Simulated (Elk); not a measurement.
Run report: TlBi$_{2}$, band-structure calculation (part 2 of 2)

Continued. System: TlBi$_{2}$ (P6/mmm, 3 atoms in the cell). Method: DFT, PBE, all-electron APW+lo, speed of light scaled, Dirac cores, scalar-relativistic bands, no spin polarisation (Elk 11.2.3 (patched build)); R·Gmax 7.5, 7×7×9 k-mesh. The structure derives from a Materials Project entry. It belongs to a series of runs on one base structure; here: speed of light scaled by 1.3.

Geometry of the input (Å; fractional positions):
```
5.7087  0.0000  0.0000
-2.8543  4.9438  0.0000
0.0000  0.0000  3.3938
Tl 0.0000  0.0000  0.0000
Bi 0.6667  0.3333  0.5000
Bi 0.3333  0.6667  0.5000
```

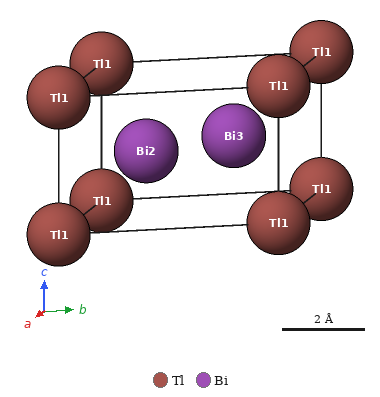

*The input geometry (spheres-only view of the cell of the calculation, seen slightly off an axis; atoms are numbered from 1 in the order of the input).*

### INFO.OUT, continued
```
┌─────────────────┐
│ Loop number : 1 │
└─────────────────┘

Energies :
 Fermi                       :     0.87512151037531E-01
 sum of occupied eigenvalues :     -37727.278774861
 electron kinetic            :      66664.303785972
 core electron kinetic       :      66142.323176241
 Coulomb                     :     -127012.57783163
 Coulomb potential           :     -102873.53441623
 nuclear-nuclear             :     -4891.2356213273
 electron-nuclear            :     -141452.00327726
 Hartree                     :      19330.661066962
 Madelung                    :     -75575.810623514
 xc potential                :     -1518.0481446037
 exchange                    :     -1124.8113007157
 correlation                 :     -15.281911504886
 electron entropic           :    -0.59863953728185E-03
 total energy                :     -61488.367856517

Charges :
 core                        :    198.0000000
 valence                     :    49.00000000
 interstitial                :    4.606984817
 muffin-tins (core leakage)
  species : 1 (Tl)
   atom 1                    :    79.60867487     (  0.3113373637E-04)
  species : 2 (Bi)
   atom 1                    :    81.39217015     (  0.3782153973E-03)
   atom 2                    :    81.39217015     (  0.3782153973E-03)
 total in muffin-tins        :    242.3930152
 total calculated charge     :    246.9992437
 total charge                :    247.0000000
 error                       :   0.7563451378E-03

┌─────────────────┐
│ Loop number : 2 │
└─────────────────┘

Energies :
 Fermi                       :     0.88692048409511E-01
 sum of occupied eigenvalues :     -37727.055508195
 electron kinetic            :      66663.572247497
 core electron kinetic       :      66141.675303088
 Coulomb                     :     -127012.61453928
 Coulomb potential           :     -102873.45412086
 nuclear-nuclear             :     -4891.2356213273
 electron-nuclear            :     -141452.15058815
 Hartree                     :      19330.771670205
 Madelung                    :     -75575.887478844
 xc potential                :     -1517.1736348298
 exchange                    :     -1124.8138937871
 correlation                 :     -15.281934684054
 electron entropic           :    -0.59802463780657E-03
 total energy                :     -61489.138718274

Charges :
 core                        :    198.0000000
 valence                     :    49.00000000
 interstitial                :    4.605861500
 muffin-tins (core leakage)
  species : 1 (Tl)
   atom 1                    :    79.61049341     (  0.3111260087E-04)
  species : 2 (Bi)
   atom 1                    :    81.39182255     (  0.3780779252E-03)
   atom 2                    :    81.39182255     (  0.3780779252E-03)
 total in muffin-tins        :    242.3941385
 total calculated charge     :    246.9992437
 total charge                :    247.0000000
 error                       :   0.7563347052E-03

RMS change in Kohn-Sham potential (target) :   0.1019238398     (  0.1000000000E-05)
Absolute change in total energy (target)   :   0.7708617575     (  0.1000000000E-04)

[... loops left out ...]

┌──────────────────┐
│ Loop number : 17 │
└──────────────────┘

Energies :
 Fermi                       :     0.22573392112115
 sum of occupied eigenvalues :     -37696.172998020
 electron kinetic            :      66665.563754199
 core electron kinetic       :      66140.542403011
 Coulomb                     :     -127012.84094942
 Coulomb potential           :     -102868.02300177
 nuclear-nuclear             :     -4891.2356213273
 electron-nuclear            :     -141457.49210479
 Hartree                     :      19335.886776694
 Madelung                    :     -75578.829448537
 xc potential                :     -1493.7137504479
 exchange                    :     -1124.9227968479
 correlation                 :     -15.281838760629
 electron entropic           :    -0.54551907873228E-03
 total energy                :     -61487.482376351

Charges :
 core                        :    198.0000000
 valence                     :    49.00000000
 interstitial                :    4.503016678
 muffin-tins (core leakage)
  species : 1 (Tl)
   atom 1                    :    79.69791620     (  0.3011936170E-04)
  species : 2 (Bi)
   atom 1                    :    81.39953356     (  0.3677867401E-03)
   atom 2                    :    81.39953356     (  0.3677867401E-03)
 total in muffin-tins        :    242.4969833
 total calculated charge     :    246.9992481
 total charge                :    247.0000000
 error                       :   0.7519057884E-03

RMS change in Kohn-Sham potential (target) :   0.1006482243E-07 (  0.1000000000E-05)
Absolute change in total energy (target)   :   0.4309549695E-05 (  0.1000000000E-04)

Convergence targets achieved

┌──────────────────┐
│ Loop number : 18 │
└──────────────────┘

Energies :
 Fermi                       :     0.22573392161083
 sum of occupied eigenvalues :     -37696.172997822
 electron kinetic            :      66665.563754400
 core electron kinetic       :      66140.542403213
 Coulomb                     :     -127012.84094946
 Coulomb potential           :     -102868.02300176
 nuclear-nuclear             :     -4891.2356213273
 electron-nuclear            :     -141457.49210482
 Hartree                     :      19335.886776694
 Madelung                    :     -75578.829448578
 xc potential                :     -1493.7137504621
 exchange                    :     -1124.9227968486
 correlation                 :     -15.281838760453
 electron entropic           :    -0.54551907736551E-03
 total energy                :     -61487.482376185

Charges :
 core                        :    198.0000000
 valence                     :    49.00000000
 interstitial                :    4.503016676
 muffin-tins (core leakage)
  species : 1 (Tl)
   atom 1                    :    79.69791620     (  0.3011936242E-04)
  species : 2 (Bi)
   atom 1                    :    81.39953356     (  0.3677867383E-03)
   atom 2                    :    81.39953356     (  0.3677867383E-03)
 total in muffin-tins        :    242.4969833
 total calculated charge     :    246.9992481
 total charge                :    247.0000000
 error                       :   0.7519057881E-03

┌──────────────────────────────┐
│ Self-consistent loop stopped │
└──────────────────────────────┘

Warning : core states of species 2 leak from the muffin-tin :   0.3677867383E-03

Wrote STATE.OUT
```

### File EFG.OUT
```
(electric field gradient tensor is in Cartesian coordinates)


Species :    1 (Tl), atom :    1

 EFG tensor :
 -0.1252212810      0.2609117187E-12 -0.3660235166E-16
  0.2609117187E-12 -0.1252212810      0.1204192531E-16
 -0.3660235166E-16  0.1204192531E-16  0.2504425619
 trace :  -0.8881784197E-15
 eigenvalues :
 -0.1252212810     -0.1252212810      0.2504425619


Species :    2 (Bi), atom :    1

 EFG tensor :
 -0.1714864923     -0.2086726702E-12 -0.4475882203E-16
 -0.2086726702E-12 -0.1714864923     -0.4481272410E-17
 -0.4475882203E-16 -0.4481272410E-17  0.3429729846
 trace :  -0.6217248938E-14
 eigenvalues :
 -0.1714864923     -0.1714864923      0.3429729846


Species :    2 (Bi), atom :    2

 EFG tensor :
 -0.1714864923     -0.2086629114E-12 -0.2833100288E-16
 -0.2086629114E-12 -0.1714864923     -0.3246539108E-17
 -0.2833100288E-16 -0.3246539108E-17  0.3429729846
 trace :   0.1554312234E-14
 eigenvalues :
 -0.1714864923     -0.1714864923      0.3429729846
```

### File LINENGY.OUT
```
Species : 1 (Tl), atom : 1
 APW functions :
  l = 0, energy derivative = 0 :   0.1500000000
  l = 1, energy derivative = 0 :   0.1500000000
  l = 2, energy derivative = 0 :   0.1500000000
  l = 3, energy derivative = 0 :   0.1500000000
  l = 4, energy derivative = 0 :   0.1500000000
  l = 5, energy derivative = 0 :   0.1500000000
  l = 6, energy derivative = 0 :   0.1500000000
  l = 7, energy derivative = 0 :   0.1500000000
  l = 8, energy derivative = 0 :   0.1500000000
 local-orbital functions :
  l.o. = 1, l = 0, energy derivative = 0 :   0.1500000000
  l.o. = 1, l = 0, energy derivative = 1 :   0.1500000000
  l.o. = 2, l = 1, energy derivative = 0 :   0.1500000000
  l.o. = 2, l = 1, energy derivative = 1 :   0.1500000000
  l.o. = 3, l = 2, energy derivative = 0 :   0.1500000000
  l.o. = 3, l = 2, energy derivative = 1 :   0.1500000000
  l.o. = 4, l = 1, energy derivative = 0 :   0.1500000000
  l.o. = 4, l = 1, energy derivative = 0 :   -2.334296770
  l.o. = 5, l = 2, energy derivative = 0 :   0.1500000000
  l.o. = 5, l = 2, energy derivative = 0 :  -0.2320629000

Species : 2 (Bi), atom : 1
 APW functions :
  l = 0, energy derivative = 0 :   0.1500000000
  l = 1, energy derivative = 0 :   0.1500000000
  l = 2, energy derivative = 0 :   0.1500000000
  l = 3, energy derivative = 0 :   0.1500000000
  l = 4, energy derivative = 0 :   0.1500000000
  l = 5, energy derivative = 0 :   0.1500000000
  l = 6, energy derivative = 0 :   0.1500000000
  l = 7, energy derivative = 0 :   0.1500000000
  l = 8, energy derivative = 0 :   0.1500000000
 local-orbital functions :
  l.o. = 1, l = 0, energy derivative = 0 :   0.1500000000
  l.o. = 1, l = 0, energy derivative = 1 :   0.1500000000
  l.o. = 2, l = 1, energy derivative = 0 :   0.1500000000
  l.o. = 2, l = 1, energy derivative = 1 :   0.1500000000
  l.o. = 3, l = 2, energy derivative = 0 :   0.1500000000
  l.o. = 3, l = 2, energy derivative = 1 :   0.1500000000
  l.o. = 4, l = 2, energy derivative = 0 :   0.1500000000
  l.o. = 4, l = 2, energy derivative = 0 :  -0.6721174263
  l.o. = 5, l = 0, energy derivative = 0 :   0.1500000000
  l.o. = 5, l = 0, energy derivative = 0 :   0.7665829882E-02

Species : 2 (Bi), atom : 2
 APW functions :
  l = 0, energy derivative = 0 :   0.1500000000
  l = 1, energy derivative = 0 :   0.1500000000
  l = 2, energy derivative = 0 :   0.1500000000
  l = 3, energy derivative = 0 :   0.1500000000
  l = 4, energy derivative = 0 :   0.1500000000
  l = 5, energy derivative = 0 :   0.1500000000
  l = 6, energy derivative = 0 :   0.1500000000
  l = 7, energy derivative = 0 :   0.1500000000
  l = 8, energy derivative = 0 :   0.1500000000
 local-orbital functions :
  l.o. = 1, l = 0, energy derivative = 0 :   0.1500000000
  l.o. = 1, l = 0, energy derivative = 1 :   0.1500000000
  l.o. = 2, l = 1, energy derivative = 0 :   0.1500000000
  l.o. = 2, l = 1, energy derivative = 1 :   0.1500000000
  l.o. = 3, l = 2, energy derivative = 0 :   0.1500000000
  l.o. = 3, l = 2, energy derivative = 1 :   0.1500000000
  l.o. = 4, l = 2, energy derivative = 0 :   0.1500000000
  l.o. = 4, l = 2, energy derivative = 0 :  -0.6721174263
  l.o. = 5, l = 0, energy derivative = 0 :   0.1500000000
  l.o. = 5, l = 0, energy derivative = 0 :   0.7665829882E-02
```

### Results in brief

- outcome: converged
- space group (tolerance 0.01 Å): P6/mmm (191)
- total energy: −61487.482376 hartree
- Fermi energy: 0.225734 hartree
- electronic character: metal
- hardware: 1 thread of Arm Neoverse V2, 24 GiB of memory available, shared host
- wall time: 43 s
- peak memory: 0.09 GiB

The program warns: core states of species 2 leak from the muffin-tin. Spin–orbit coupling is left out, which matters for Bi and Tl.
